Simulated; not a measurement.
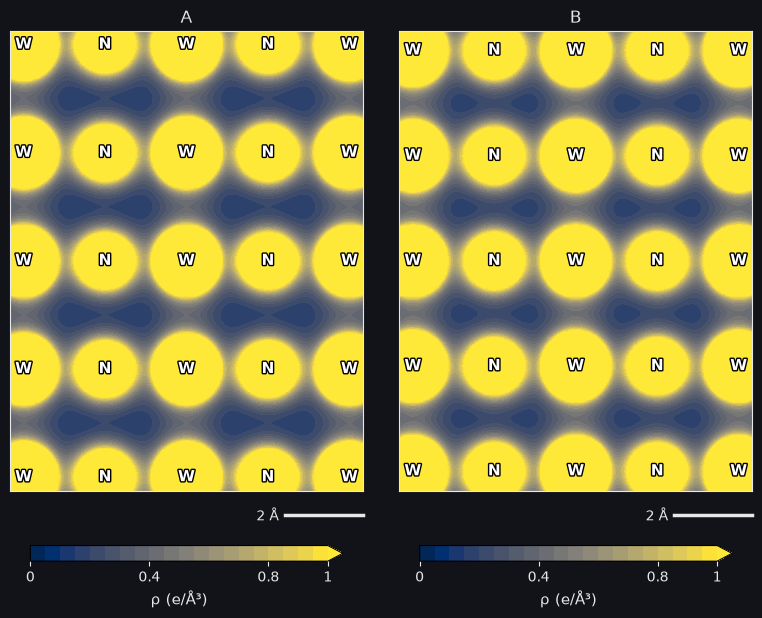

W3N4. The valence pseudo-density of two cells that differ in size and shape, on the (101̄) plane of each (indices in the axes of the calculation cell), at one length scale and on one colour scale; one has 9.7 and the other 10.2 Å³ an atom.

Theory: DFT PBEsol, scalar-relativistic, plane waves, PAW.

The density is the valence pseudo-density of a PAW calculation; it isn't the true density close to the nuclei.

Which is the denser cell? Describe the effect of the change.

Answer. Panel B is the smaller cell, by 5 % in volume. From the larger cell to the smaller, the shortest W–W contact goes from 2.77 to 2.70 Å, and the density at its midpoint from 0.4 to 0.44 e/Å³; the pressure goes from 8 to 38 GPa.

PAW datasets: the set soft_1.

Time and hardware: of two timed runs behind this (PBEsol single point; inputs of 7 atoms), the shorter took 42 s of wall time and the longer 45 s, on 4 threads of Arm Neoverse N1. The hosts were shared, and the program was a development build.
